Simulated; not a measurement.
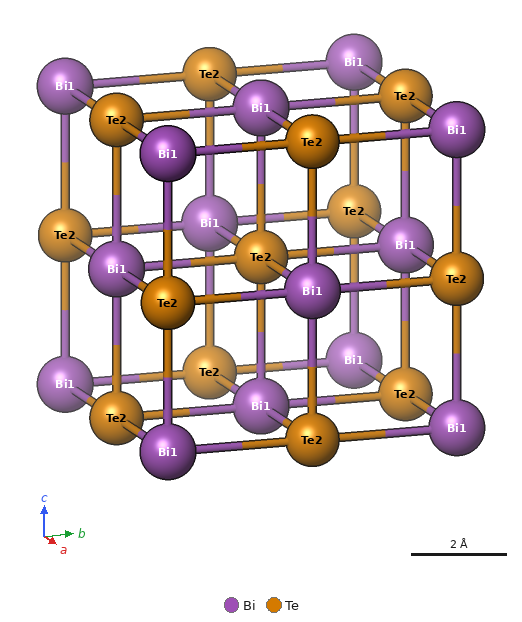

Fig. 1: The input geometry of run 1 (ball-and-stick view of the cell 4 times as large as that of the calculation, set on its symmetry axes, seen slightly off an axis; atoms are numbered from 1 in the order of the input). Near neighbours in the crystal (not all of them lie inside the picture): Bi has 6 Te at 3.23 to 3.24 Å; Te has 6 Bi at 3.23 to 3.24 Å.

# What a change does: band-structure calculation on BiTe

System: BiTe (2 atoms in the cell).
Method of run 1: DFT, LDA, PAW with the program's default frozen-core files, scalar-relativistic, no spin polarisation.

The structure derives from an entry of the Crystallography Open Database. Text and figures count atoms from 1; the logs count them from 0 in places.

### The input, run 1
```yaml
crystal:
  lattice:
    - [0.0, 3.235, 3.235]
    - [3.235, 0.0, 3.235]
    - [3.235, 3.235, 0.0]
  atoms:
    - { symbol: Bi, position: [0.0, 0.0, 0.0] }
    - { symbol: Te, position: [0.5, 0.5, 0.5] }
kpoints:
  mp_grid: { grid: [10, 10, 10] }
  band_path:
    path:
      - [0.0, 0.0, 0.0]
      - [0.5, 0.0, 0.5]
      - [0.625, 0.25, 0.625]
      - [0.375, 0.375, 0.75]
      - [0.0, 0.0, 0.0]
      - [0.5, 0.5, 0.5]
      - [0.5, 0.25, 0.75]
      - [0.5, 0.0, 0.5]
    npoints: 5
scf:
  occupations: { method: fermi_dirac, width: 0.03 }
hamiltonian:
  xc: lda
  pseudopotentials: { kind: paw }
output:
  forces: true
  stress: true
  eigenvalues: true
  efg: { contact_densities: true }
```

Hardware: 1 thread of an x86-64 CPU, shared host.

### Output, shortened to warnings, some set-up lines, iterations and results (run 1)
```
Basis set: ecut = 420 eV, 1363 PW (Γ)
Symmetry: 48 space group operations
k-points: 47 of 1000
Initial density: superposition of atomic densities (neutral atoms: chi_scale 0, normalization atom), corrected by the library's trained network
[...]
SCF iter   1: F=—  HF=-18913.182913 eV  |F-HF|=—  |Δ(HF+E_count)|=         —  Δρ=4.00e-3  dr2=6.69e-3  ethr=1.77e-3  ⟨swp⟩=6.8  Hψ=5035  notcnv=0
SCF iter   2: F=—  HF=-18913.179107 eV  |F-HF|=—  |Δ(HF+E_count)|=   3.81e-3  Δρ=8.05e-4  dr2=5.18e-4  ethr=2.16e-5  ⟨swp⟩=2.1  Hψ=2217  notcnv=0  defer=18
SCF iter   3: F=—  HF=-18913.178885 eV  |F-HF|=—  |Δ(HF+E_count)|=   2.22e-4  Δρ=3.17e-4  dr2=1.05e-4  ethr=1.67e-6  ⟨swp⟩=2.0  Hψ=1598  notcnv=0  defer=18
SCF iter   4: F=—  HF=-18913.178859 eV  |F-HF|=—  |Δ(HF+E_count)|=   2.51e-5  Δρ=1.54e-4  dr2=3.00e-5  ethr=3.40e-7  ⟨swp⟩=1.0  Hψ=921  notcnv=0  defer=18
SCF iter   5: F=—  HF=-18913.178847 eV  |F-HF|=—  |Δ(HF+E_count)|=   1.20e-5  Δρ=3.59e-5  dr2=1.77e-6  ethr=9.68e-8  ⟨swp⟩=2.5  Hψ=1294  notcnv=0  defer=18
SCF iter   6: F=-18913.178847 eV  HF=-18913.178847 eV  |F-HF|=4.59e-8  |Δ(HF+E_count)|=   6.35e-7  Δρ=8.30e-6  dr2=9.37e-8  ethr=3.23e-10  ⟨swp⟩=6.2  Hψ=5297  notcnv=0
SCF 1 converged in 6 iterations: F = -18913.178847 eV  dr2 = 9.37e-8
NSCF: frozen V_eff on 36 k-points
SCF converged after 6 iterations
Free energy (F): -18913.178847 eV
Harris-Foulkes:  -18913.178847 eV  (|F-HF|=4.59e-8)
Internal energy: -18913.174074 eV  (E = F + TS)
E sigma→0 (E₀):  -18913.176461 eV
Entropy (-TS):   -0.004772 eV (-2.386 meV/atom)
Fermi energy:    9.445975 eV
--- Per-component energies (eV) ---
  E_band       = -372.014371
  E_kinetic    = 483.830648
  E_local      = -2773.418800  (includes V_loc(G=0)·N_el)
  E_nonlocal   = 259.154329
  E_hartree    = 1289.482517
  E_xc         = -274.331758
  E_vxc        = -249.394159  (∫ρ·V_xc dr)
  E_paw        = -14862.408343  (= ΣΔE_a)
  E_vpaw       = -671.143636  (= ΣTr[D̂ρ^β])
  E_aug_tail   = -0.000717  (compensation charges beyond the density's cutoff)
  E_ewald      = -3036.155726
  E_core_change = 0.673776  (= ΣΔE_core)
  E_smearing   = -0.004772  (= −TS)
  E_closure    = 0.000000  (closes the sum)
  Σ components = -18913.178847   (vs F -18913.178847, Δ=0.00e0)
--- Forces (eV/Å), atoms counted from 1 ---
  atom   1  Bi    -0.00000000     0.00000000    -0.00000000
  atom   2  Te     0.00000000    -0.00000000     0.00000000
  max |Σ_I F_I| component: 2.64e-29 eV/Å
--- Stress (GPa, compression-positive) ---
       -2.784165      -0.000000      -0.000000
        0.000000      -2.784165       0.000000
        0.000000       0.000000      -2.784165
  P = ⅓ Tr σ = -2.7842 GPa (-27.842 kbar)
--- PAW observables at the nuclei: V_zz in 10²¹ V/m², potentials from the cell's mean, atoms counted from 1 ---
  atom   1  Bi V_zz =    +0.000000   η = 0.0000   by run symmetry: forbidden
            electrostatic potential = -17829.629393 V   contact ρ = 17837644.643037 e/Å³
  atom   2  Te V_zz =    -0.000000   η = 0.0000   by run symmetry: forbidden
            electrostatic potential = -8648.822712 V   contact ρ = 1462997.698910 e/Å³
```

The input of run 2 differs as follows (lines with − go, lines with + come):
```diff
-  xc: lda
+  xc: r2scan
```

Predict how the results change.

The total energies belong to different methods, so their difference says nothing on which is more stable or more accurate. The pressure goes from −2.78 to 0.02 GPa. The functional changes from LDA to r2SCAN. The number of SCF iterations is the same. The default cutoff goes from 420 to 500 eV with the change. The plane waves at Γ go from 1363 to 1759.

### Output, shortened to warnings, some set-up lines, iterations and results (run 2)
```
Basis set: ecut = 500 eV, 1759 PW (Γ), exchange–correlation on 144×144×144 points (64 copies of the dense FFT grid, shifted against one another)
Symmetry: 48 space group operations
k-points: 47 of 1000
Initial density: superposition of atomic densities (neutral atoms: chi_scale 0, normalization atom), corrected by the library's trained network
[...]
SCF iter   1: F=—  HF=-19405.979216 eV  |F-HF|=—  |Δ(HF+E_count)|=         —  Δρ=2.65e-3  dr2=3.44e-3  dr2_τ=5.74e-4  ethr=1.77e-3  ⟨swp⟩=6.9  Hψ=5331  notcnv=0
SCF iter   2: F=—  HF=-19405.987396 eV  |F-HF|=—  |Δ(HF+E_count)|=   8.18e-3  Δρ=1.08e-3  dr2=8.28e-4  dr2_τ=7.35e-6  ethr=1.11e-5  ⟨swp⟩=2.1  Hψ=2019  notcnv=0  defer=20
SCF iter   3: F=—  HF=-19405.987336 eV  |F-HF|=—  |Δ(HF+E_count)|=   6.01e-5  Δρ=3.81e-4  dr2=1.16e-4  dr2_τ=1.01e-6  ethr=2.67e-6  ⟨swp⟩=2.0  Hψ=1417  notcnv=0  defer=20
SCF iter   4: F=—  HF=-19405.987344 eV  |F-HF|=—  |Δ(HF+E_count)|=   7.92e-6  Δρ=9.65e-5  dr2=8.29e-6  dr2_τ=2.76e-7  ethr=3.74e-7  ⟨swp⟩=2.0  Hψ=1416  notcnv=0  defer=20
SCF iter   5: F=—  HF=-19405.987364 eV  |F-HF|=—  |Δ(HF+E_count)|=   2.07e-5  Δρ=3.12e-5  dr2=6.11e-7  dr2_τ=2.01e-8  ethr=2.67e-8  ⟨swp⟩=2.0  Hψ=1632  notcnv=0  defer=20
SCF iter   6: F=-19405.987364 eV  HF=-19405.987364 eV  |F-HF|=4.88e-8  |Δ(HF+E_count)|=   1.03e-8  Δρ=7.34e-6  dr2=7.59e-8  dr2_τ=1.22e-9  ethr=3.23e-10  ⟨swp⟩=9.0  Hψ=5420  …
SCF 1 converged in 6 iterations: F = -19405.987364 eV  dr2 = 7.59e-8
NSCF: frozen V_eff on 36 k-points
SCF converged after 6 iterations
Free energy (F): -19405.987364 eV
Harris-Foulkes:  -19405.987364 eV  (|F-HF|=4.88e-8)
Internal energy: -19405.982448 eV  (E = F + TS)
E sigma→0 (E₀):  -19405.984906 eV
Entropy (-TS):   -0.004916 eV (-2.458 meV/atom)
Fermi energy:    9.789912 eV
--- Per-component energies (eV) ---
  E_band       = -386.927070
  E_kinetic    = 480.331698
  E_local      = -2762.513257  (includes V_loc(G=0)·N_el)
  E_nonlocal   = 251.211785
  E_hartree    = 1290.476845
  E_xc         = -255.676146
  E_vxc        = -267.752308  (∫ρ·V_xc dr)
  E_paw        = -15374.817765  (= ΣΔE_a)
  E_vpaw       = -686.834484  (= ΣTr[D̂ρ^β])
  E_aug_tail   = -0.000284  (compensation charges beyond the density's cutoff)
  E_vtau       = 17.676577  (kinetic-family band-sum trace: ∫τ·v_τ [+ j·A + Jᵃ·Aᵃ] dr)
  E_ewald      = -3036.155726
  E_core_change = 1.160403  (= ΣΔE_core)
  E_smearing   = -0.004916  (= −TS)
  E_closure    = -0.000000  (closes the sum)
  Σ components = -19405.987364   (vs F -19405.987364, Δ=0.00e0)
--- Forces (eV/Å), atoms counted from 1 ---
  atom   1  Bi    -0.00000000     0.00000000     0.00000000
  atom   2  Te     0.00000000     0.00000000     0.00000000
  max |Σ_I F_I| component: 4.01e-29 eV/Å
--- Stress (GPa, compression-positive) ---
        0.016510       0.000000      -0.000000
        0.000000       0.016510       0.000000
        0.000000       0.000000       0.016510
  P = ⅓ Tr σ = 0.0165 GPa (0.165 kbar)
--- PAW observables at the nuclei: V_zz in 10²¹ V/m², potentials from the cell's mean, atoms counted from 1 ---
  atom   1  Bi V_zz =    +0.000000   η = 0.0000   by run symmetry: forbidden
            electrostatic potential = -17829.747486 V   contact ρ = 17898912.304087 e/Å³
  atom   2  Te V_zz =    -0.000000   η = 0.0000   by run symmetry: forbidden
            electrostatic potential = -8648.929107 V   contact ρ = 1467853.521928 e/Å³
```

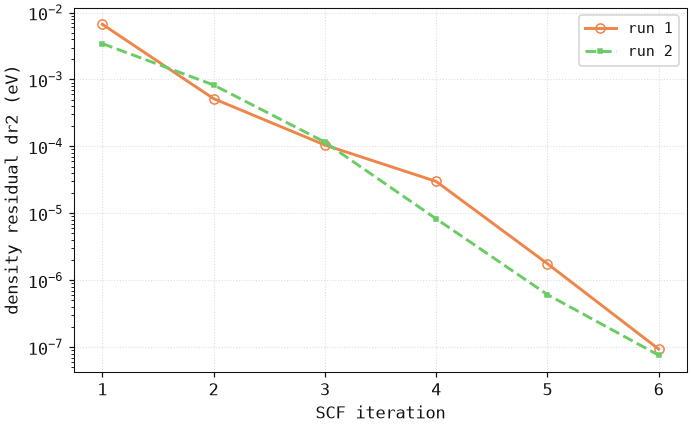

Fig. 2: Convergence of the two runs: density residual dr2 against the SCF iteration. Run 1 takes 6 iterations in all, and run 2 takes 6.

### The two runs side by side

| quantity | run 1 | run 2 |
| --- | --- | --- |
| outcome | converged | converged |
| free energy per atom (eV) | −9456.5894 | −9702.9937 |
| energy per atom, smearing taken to zero (eV) | −9456.5882 | −9702.9925 |
| pressure (GPa) | −2.78 | 0.02 |
| largest force (eV/Å) | 0.000 | 0.000 |
| SCF iterations | 6 | 6 |
| irreducible k-points | 47 | 47 |
| plane waves at Γ | 1363 | 1759 |
| wall time (shared host) | 6.5 s | 12 s |

For both runs: Warnings: the field gradients leave out spin–orbit coupling. Spin–orbit coupling is left out, which matters for Bi.
